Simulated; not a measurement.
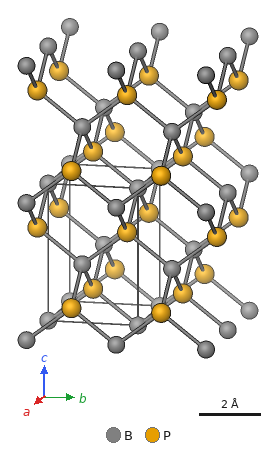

Solid BP (set up in I-4m2), before the relaxation. The picture is a ball-and-stick view of the cell of the calculation, repeated 2 × 2 × 2 with one cell outlined, seen slightly off an axis.

Case: biaxial strain in the a-b plane of -4.5 %; c and atoms relaxed.

Level of theory: DFT PBEsol, scalar-relativistic, plane waves, PAW.

Input
```yaml
crystal:
  lattice:
    - [2.1583962164, 2.1583962164, 0.0]
    - [-2.1583962164, 2.1583962164, 0.0]
    - [0.0, 0.0, 4.6422469409]
  atoms:
    - { symbol: B, position: [0.0, 0.0, 0.0] }
    - { symbol: B, position: [0.5, 0.5, 0.5] }
    - { symbol: P, position: [0.5, 0.0, 0.75] }
    - { symbol: P, position: [0.0, 0.5, 0.25] }
basis:
  ecutwfc: 420
kpoints:
  mp_grid: { grid: [8, 8, 6] }
hamiltonian:
  xc: pbesol
scf:
  occupations: { method: gaussian, width: 0.02 }
output:
  forces: true
  stress: true
  eigenvalues: true
relax:
  adjacent_minimum: "off"
  f_tol: 0.008
  max_steps: 40
  cell: { stress_tol: 0.015, fix: [a, b, gamma] }
```

Launched with:
```bash
dft run input.yaml --threads 1 --pin off --max-ram 2560MiB --backend cpu --events-out ev --progress --plain --runs-dir out
```

Q: Predict the outcome.

A: The energy falls by 0.5 meV per atom in 2 accepted moves (3 points after the start). All forces vanish by symmetry, so only the cell relaxes. The pressure goes from 12.41 to 13.71 GPa. The SCF was repeated once at an unchanged geometry on a basis and grid sized afresh for the cell, which shifted the energy by 0.1 meV per atom at most. The atoms keep their places relative to the cell (all moves are under 0.005 Å). The volume changes by −0.6 %, with a = b unchanged at 3.052 Å, c 4.642 → 4.615 Å (−0.6 %). Near-neighbour distances that change, for instance: B1–P3 1.917 → 1.913 Å. The space group stays I-4m2 (No. 119). The run took 12 s on 1 thread of Arm Neoverse V2, on a shared host, peak memory 0.33 GiB.

History of the run:

| step | E − E(0), meV/atom | pressure, GPa | volume, Å³/atom | note |
| --- | --- | --- | --- | --- |
| 0 | 0.00 | 12.41 | 10.813 |  |
| 1 | -0.53 | 13.41 | 10.764 |  |
| 2 | -0.57 | 13.71 | 10.750 |  |
| 3 | -0.52 | 13.71 | 10.750 | same geometry, new basis |
